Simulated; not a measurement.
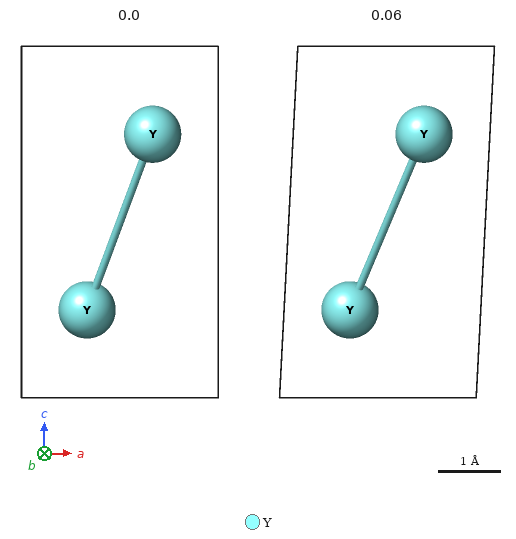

A crystal of Y (set up in P6_3/mmc), under shear of c along a (cell held, atoms relaxed), with energies (extrapolated to zero smearing) counted from the relaxed crystal, which is the row at zero. The picture shows the first and the last member. Style: ball-and-stick. Shown: the cell of the calculation, along the b axis.

Computed with an electronic-structure code: DFT r2SCAN, scalar-relativistic, plane waves, PAW. Settings: plane-wave cutoff 500 eV; k-point mesh 18 × 18 × 10; occupations gaussian; smearing width 0.1 eV; no spin polarisation; atoms relaxed in a fixed cell; force threshold 0.008 eV/Å.

```tsv
strain	energy (meV/atom)	a (Å)	c (Å)
0.0	0.00	3.682	5.697
0.01	?	?	?
0.02	0.98	3.682	5.698
0.03	2.20	3.682	5.700
0.04	3.89	3.682	5.702
0.06	8.62	3.682	5.707
```

Q: Fill in the missing row.

A: A parabola through three neighbouring rows (0.0, 0.02, 0.03) gives, with Lagrange weights, (0.3333)(0.00) + (1.0000)(0.98) + (−0.3333)(2.20) = 0.25 meV/atom. The calculation gives 0.25 meV/atom (a = 3.682 Å, c = 5.697 Å). The estimate is right to the digits shown. From the first member to the last: Y–Y 3.554 → 3.652 Å, Y–Y 3.554 → 3.475 Å, Y–Y 3.554 → 3.546 Å.

The whole series:

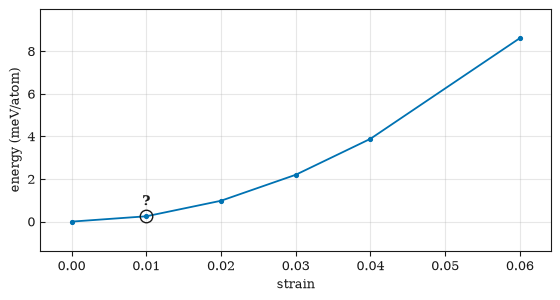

Each member starts from this one structure; whether another phase lies lower wasn't checked.

Wall times with 2 atoms in the input, where recorded: r2SCAN single point, 11 s on one thread of Intel Xeon 6975P-C (Granite Rapids); r2SCAN relaxation (5 runs), 3.5 to 4.3 min each on one thread of Arm Neoverse V2. Each time covers all that its run computed. The hosts were shared with other jobs. The program was a development build.
